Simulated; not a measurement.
## Al₂Ru: single-point calculation (part 1 of 2)

The run: single-point calculation of Al₂Ru (slab, 24 atoms in the cell). Method and program: DFT PBE, scalar-relativistic, plane waves, PAW, no spin polarisation.

The structure derives from a Materials Project entry. It belongs to a series of runs on one base structure; here: repeats removed: -2. Figures and captions count atoms from 1; the log counts them from 0 in places.

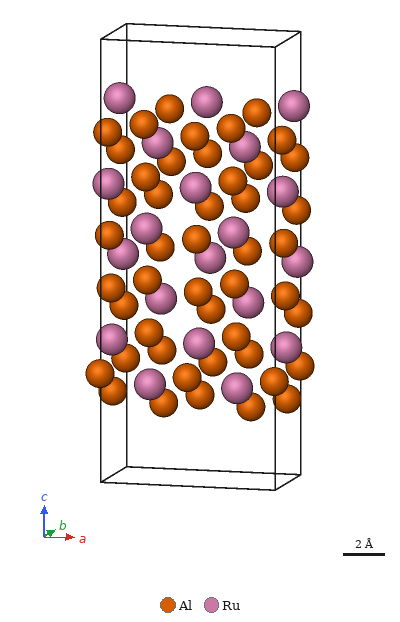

*The input geometry (spheres-only view of the 2 × 1 repeat of the cell, with the vacuum cut short, seen slightly off an axis). An atom can appear more than once, as a periodic image.*

Summary

| quantity | value |
| --- | --- |
| outcome | converged |
| electrons treated | 176 |
| free energy | −55639.0587 eV |
| work function, top face | 4.09 eV |
| work function, bottom face | 4.00 eV |
| Fermi energy | 5.199 eV |
| gap on the k-point mesh | none (metallic) |
| work function (upper face) | 4.09 eV |
| largest force (length of the vector) | 2.146 eV/Å |
| hardware | 2 threads of Intel Xeon (Granite Rapids), 32 GiB of memory available, shared host |
| wall time | 89 s (CPU time 2.9 min) |
| peak memory | 1.8 GiB |

Remarks

Warnings of the run: the exchange-correlation potential is rough where the density is thin.

Input file
```yaml
crystal:
  lattice:
    - [4.4543674356, 0.0, 0.0]
    - [0.0, 4.7869113598, 0.0]
    - [0.0, 0.0, 30.1431849922]
  atoms:
    - { symbol: Al, position: [0.5, 0.7502776404, 0.2488124597] }
    - { symbol: Al, position: [0.0, 0.4661941527, 0.2725254092] }
    - { symbol: Ru, position: [0.5, 0.2164717931, 0.2933701748] }
    - { symbol: Al, position: [0.0, 0.9667494336, 0.3142149404] }
    - { symbol: Al, position: [0.5, 0.6826659459, 0.33792789] }
    - { symbol: Ru, position: [0.0, 0.4329435863, 0.3587726556] }
    - { symbol: Al, position: [0.5, 0.1832212267, 0.3796174212] }
    - { symbol: Al, position: [0.0, 0.899137739, 0.4033303708] }
    - { symbol: Ru, position: [0.5, 0.6494153794, 0.4241751364] }
    - { symbol: Al, position: [0.0, 0.3996930199, 0.445019902] }
    - { symbol: Al, position: [0.5, 0.1156095322, 0.4687328516] }
    - { symbol: Ru, position: [0.0, 0.8658871726, 0.4895776172] }
    - { symbol: Al, position: [0.5, 0.616164813, 0.5104223828] }
    - { symbol: Al, position: [0.0, 0.3320813253, 0.5341353324] }
    - { symbol: Ru, position: [0.5, 0.0823589657, 0.554980098] }
    - { symbol: Al, position: [0.0, 0.8326366062, 0.5758248636] }
    - { symbol: Al, position: [0.5, 0.5485531185, 0.5995378131] }
    - { symbol: Ru, position: [0.0, 0.2988307589, 0.6203825788] }
    - { symbol: Al, position: [0.5, 0.0491083993, 0.6412273444] }
    - { symbol: Al, position: [0.0, 0.7650249116, 0.6649402939] }
    - { symbol: Ru, position: [0.5, 0.515302552, 0.6857850596] }
    - { symbol: Al, position: [0.0, 0.2655801924, 0.7066298252] }
    - { symbol: Al, position: [0.5, 0.9814967048, 0.7303427747] }
    - { symbol: Ru, position: [0.0, 0.7317743452, 0.7511875403] }
basis:
  ecutwfc: 420
kpoints:
  mp_grid: { grid: [8, 7, 1] }
hamiltonian:
  xc: pbe
scf:
  occupations: { method: gaussian, width: 0.1 }
output:
  forces: true
  stress: true
  eigenvalues: true
  write_density: true
  write_potential: true
  elf: true
  volumetric_format: npy
efield:
  axis: 3
  dipole_correction: true
  ramp_width: 0.04
```

Run as:
```bash
dft run input.yaml --threads 2 --pin off --max-ram 5120MiB --backend cpu --events-out ev --progress --plain --runs-dir out
```

Output
```
Engine: dft, x86_64-unknown-linux-gnu
Pseudopotentials: kind: paw
Pseudopotential: Al, paw, valence charge 3, recommended cutoff 420 eV (normal), Al.paw
Pseudopotential: Ru, paw, valence charge 16, recommended cutoff 420 eV (normal), Ru.paw
Functional definition: PBE
  parameter kappa = 0.804
  parameter beta = 0.06672455060314922
  exchange = pbe_x(kappa = kappa, mu = beta*pi^2/3)
  correlation = pbe_c(beta = beta)
Crystal: 24 atoms, lattice volume = 642.733 Å³
Basis set: ecut = 420 eV, 12529 PW (Γ), exchange–correlation on 60×64×432 points (8 copies of the dense FFT grid, shifted against one another)
Bands: 112, of which v1, the nominal top of the filled ones, is band 88 counted from 1 (87 counted from 0)
Symmetry: 2 space group operations
Space group: Pm (ITA 6), of the structure as read, at distance tolerance 8.6e-5 Å
k-points: 20 of 56 (time reversal used)
Non-local potential: Al, projectors of the file, l = 0: 2, l = 1: 2, l = 2: 1
Non-local potential: Ru, projectors of the file, l = 0: 3, l = 1: 2, l = 2: 2, l = 3: 1
PAW form: soft (Blöchl's): semilocal exchange-correlation on the pseudo side does not see the compensation charge
PAW one-centre angular grid: Al, 110 points (default); XC on 64 Gauss nodes
PAW one-centre angular grid: Ru, 590 points (default); XC on 64 Gauss nodes
Initial density: superposition of atomic densities (neutral atoms: chi_scale 0, normalization atom), corrected by the library's trained network
Initial wavefunctions: pseudopotential atomic-orbital guess
Functional: x = pbe(κ = 0.804, μ = 0.2195149727645171), c = pbe(β = 0.06672455060314922)
SCF iter   1: F=—  HF=-55639.078522 eV  |F-HF|=—  |Δ(HF+E_count)|=         —  Δρ=4.61e-3  dr2=3.98e-1  ethr=1.77e-3  p=-0.002 e·Å  D=-5.21e-4 V/Å  ΔV_dip=0.02 eV  dr2_dipole=2.18e-1  V_vac-E_F(+/−)=4.23/4.22 eV  ⟨swp⟩=8.6  Hψ=10871  notcnv=0  defer=45
efield: sawtooth ramp at fractional position 0.9800 (placed from the atoms, in the widest stretch of the axis that holds none; the zero of the levels goes with the place), width 0.0400; the density the first Hamiltonian is built on has a dipole p = -0.002 e·Å; the dipole correction subtracts the counter field D = -5.21e-4 V/Å, which shifts the + side's vacuum level by +0.02 eV against the − side's; the planar-averaged density in the ramp window peaks in size at 2.9e-5 e/Å³
preconditioner: auto → LDOS  [metal: Δε(μ)=0.025 eV  Ē_g=5.841 eV  σ=0.100 eV  W_gap=0.14  n_scr=132 (ndim 8)  ℏωp=15.5 eV  f_vac=0.404  D(μ)=5.66/eV (n_scr^D=12)  β→1.0]
SCF iter   2: F=—  HF=-55639.111985 eV  |F-HF|=—  |Δ(HF+E_count)|=   3.35e-2  Δρ=5.70e-3  dr2=5.20e-1  ethr=2.26e-4  p=-0.018 e·Å  D=-4.96e-3 V/Å  ΔV_dip=0.15 eV  dr2_dipole=9.37e-2  V_vac-E_F(+/−)=4.11/3.96 eV  ⟨swp⟩=2.2  Hψ=3710  notcnv=0  defer=306
SCF iter   3: F=—  HF=-55639.062196 eV  |F-HF|=—  |Δ(HF+E_count)|=   4.98e-2  Δρ=1.63e-3  dr2=3.09e-2  ethr=2.26e-4  p=-0.013 e·Å  D=-3.72e-3 V/Å  ΔV_dip=0.11 eV  dr2_dipole=2.43e-3  V_vac-E_F(+/−)=4.13/4.02 eV  ⟨swp⟩=2.0  Hψ=3021  notcnv=0  defer=306
SCF iter   4: F=—  HF=-55639.058384 eV  |F-HF|=—  |Δ(HF+E_count)|=   3.81e-3  Δρ=5.21e-4  dr2=3.06e-3  ethr=1.76e-5  p=-0.012 e·Å  D=-3.31e-3 V/Å  ΔV_dip=0.10 eV  dr2_dipole=6.76e-6  V_vac-E_F(+/−)=4.13/4.03 eV  ⟨swp⟩=3.2  Hψ=3568  notcnv=0  defer=306
SCF iter   5: F=—  HF=-55639.058554 eV  |F-HF|=—  |Δ(HF+E_count)|=   1.70e-4  Δρ=3.81e-4  dr2=1.92e-3  ethr=1.74e-6  p=-0.011 e·Å  D=-3.24e-3 V/Å  ΔV_dip=0.10 eV  dr2_dipole=2.66e-5  V_vac-E_F(+/−)=4.11/4.01 eV  ⟨swp⟩=2.1  Hψ=2927  notcnv=0  defer=306
SCF iter   6: F=—  HF=-55639.058429 eV  |F-HF|=—  |Δ(HF+E_count)|=   1.24e-4  Δρ=8.88e-5  dr2=1.25e-4  ethr=1.09e-6  p=-0.011 e·Å  D=-3.19e-3 V/Å  ΔV_dip=0.10 eV  dr2_dipole=3.98e-5  V_vac-E_F(+/−)=4.11/4.01 eV  ⟨swp⟩=2.0  Hψ=2646  notcnv=0  defer=306
SCF iter   7: F=—  HF=-55639.058454 eV  |F-HF|=—  |Δ(HF+E_count)|=   2.42e-5  Δρ=4.81e-5  dr2=3.21e-5  ethr=7.10e-8  p=-0.011 e·Å  D=-3.10e-3 V/Å  ΔV_dip=0.09 eV  dr2_dipole=6.43e-6  V_vac-E_F(+/−)=4.10/4.01 eV  ⟨swp⟩=2.9  Hψ=3429  notcnv=0  defer=306
SCF iter   8: F=—  HF=-55639.058677 eV  |F-HF|=—  |Δ(HF+E_count)|=   2.24e-4  Δρ=2.76e-5  dr2=8.98e-6  ethr=1.83e-8  p=-0.011 e·Å  D=-3.03e-3 V/Å  ΔV_dip=0.09 eV  dr2_dipole=3.12e-7  V_vac-E_F(+/−)=4.10/4.01 eV  ⟨swp⟩=2.0  Hψ=3326  notcnv=0  defer=94
SCF iter   9: F=—  HF=-55639.058680 eV  |F-HF|=—  |Δ(HF+E_count)|=   2.51e-6  Δρ=1.94e-5  dr2=4.78e-6  ethr=5.10e-9  p=-0.011 e·Å  D=-3.00e-3 V/Å  ΔV_dip=0.09 eV  dr2_dipole=2.60e-7  V_vac-E_F(+/−)=4.10/4.01 eV  ⟨swp⟩=2.0  Hψ=2777  notcnv=0  defer=94
SCF iter  10: F=—  HF=-55639.058681 eV  |F-HF|=—  |Δ(HF+E_count)|=   8.17e-7  Δρ=1.06e-5  dr2=1.48e-6  ethr=2.72e-9  p=-0.011 e·Å  D=-2.98e-3 V/Å  ΔV_dip=0.09 eV  dr2_dipole=8.10e-8  V_vac-E_F(+/−)=4.09/4.00 eV  ⟨swp⟩=2.1  Hψ=2762  notcnv=0  defer=94
SCF iter  11: F=—  HF=-55639.058681 eV  |F-HF|=—  |Δ(HF+E_count)|=   3.13e-7  Δρ=7.97e-6  dr2=1.08e-6  ethr=8.40e-10  p=-0.011 e·Å  D=-2.96e-3 V/Å  ΔV_dip=0.09 eV  dr2_dipole=1.84e-8  V_vac-E_F(+/−)=4.09/4.00 eV  ⟨swp⟩=2.5  Hψ=3030  notcnv=0  defer=94
SCF iter  12: F=-55639.058681 eV  HF=-55639.058681 eV  |F-HF|=1.43e-7  |Δ(HF+E_count)|=   5.58e-8  Δρ=2.35e-6  dr2=5.13e-8  ethr=5.68e-11  p=-0.010 e·Å  D=-2.95e-3 V/Å  ΔV_dip=0.09 eV  dr2_dipole=2.00e-11  V_vac-E_F(+/−)=4.09/4.00 eV  ⟨swp⟩=24.9  Hψ=21356  notcnv=0
SCF 1 converged in 12 iterations: F = -55639.058681 eV  dr2 = 5.13e-8
  greatest PAW one-centre occupation: 0.999 electrons in one spin orbital (limit 2), on the Ru atom at site 23 (counted from 0), in its partial waves of l = 0
```

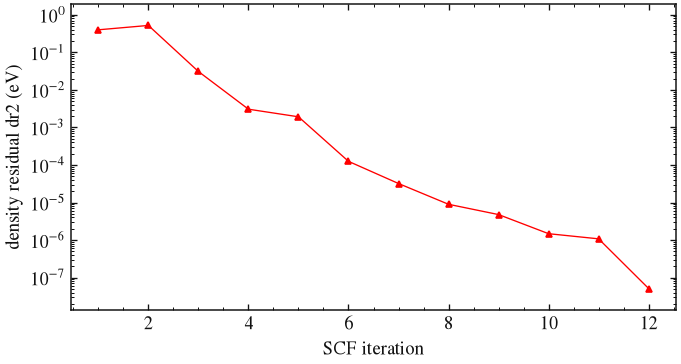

*Convergence of the self-consistent field: density residual dr2 against the SCF iteration.*

The residual falls almost steadily, with no more than small rises.

```
WARN: The output density's exchange-correlation potential varies sharply where the density is thin. Do not read a vacuum level from v_tot or v_xc, or from such a field of the output density. On a cell that repeats whose density bears no net charge and no dipole along the vacuum's axis use v_es (v_loc + v_h of the components); under efield.dipole_correction with no amplitude use v_es + v_field, which holds any external_charges[].barrier, or the levels of the report's work_function block, which leave it out; under a non-zero efield.amplitude the vacuum is tilted and has no level; on a cell that repeats and bears such a dipole with no correction it is tilted too, and efield.dipole_correction with no amplitude gives each side of its ramp a level where efield: is served; in a cell that repeats whose density bears a net charge (total_charge, or a fill off its count) it is curved and has none; of a slab under crystal.periodic whose density bears no net charge use v_es, which has a level on each side, short of where the two are joined; of another it falls or rises all the way out and has none; of a slab beside external_charges read slab_vacuum_level instead, which it has where they leave it neutral. The grid or the basis barely resolves most such structure, and the values can differ between equally converged runs; as a rule a tighter scf.convergence.dr2_threshold does not remove it. Where the density itself ripples (under the LDA too) a higher basis.ecutwfc lessens it. The files hold the spikes' plane waves up to the density's cutoff. Files: v_tot_of_output_density and the like, and their columns of v_z.tsv (output.write_potential); v_xc_of_output_density and the like, and their columns of v_comp_z.tsv (output.write_potential_components). Measured: with its Gaussian average of σ = 0.25 Å subtracted twice, the exchange-correlation potential is over 0.1 eV at 8 of the grid points where the equally averaged density (valence and model cores) is under 1e-3 e/Å³, and 0.173 eV at the most among them, at an averaged density of 1.9e-8 e/Å³. The input density's (outcome.potential() and, of a run that writes arrays, v_tot and v_xc) is over 0.1 eV, so measured, at 428 points of its own thin density, 0.175 eV at the most. See output.write_potential in the manual, Limitations
SCF converged after 12 iterations
Free energy (F): -55639.058681 eV
Harris-Foulkes:  -55639.058681 eV  (|F-HF|=1.43e-7)
Internal energy: -55639.025290 eV  (E = F + TS)
E sigma→0 (E₀):  -55639.041985 eV
Entropy (-TS):   -0.033391 eV (-1.391 meV/atom)
Fermi energy:    5.198712 eV
Dipole field:    D = -0.002956 V/Å  (p = -0.010499 e·Å, saw-weighted, corrected)
Work function:   Φ+ = 4.0935 eV   Φ− = 4.0044 eV
Levels:          The Fermi level and band energies are counted from a zero that moves with the ramp; work functions are not
--- Per-component energies (eV) ---
  E_band       = -2644.984653
  E_kinetic    = 4507.489539
  E_local      = -167056.198049  (includes V_loc(G=0)·N_el)
  E_nonlocal   = 2916.690351
  E_hartree    = 80607.103969
  E_xc         = -2167.004695
  E_vxc        = -2385.504532  (∫ρ·V_xc dr)
  E_paw        = -35171.064628  (= ΣΔE_a)
  E_vpaw       = -1841.860835  (= ΣTr[D̂ρ^β])
  E_aug_tail   = -0.001427  (compensation charges beyond the density's cutoff)
  E_efield     = 0.000016  (sawtooth field / dipole correction)
  E_vefield    = 0.209543  (∫n·V_field dr)
  E_ewald      = 60723.959635
  E_smearing   = -0.033391  (= −TS)
  E_closure    = 0.000000  (closes the sum)
  Σ components = -55639.058681   (vs F -55639.058681, Δ=0.00e0)
```
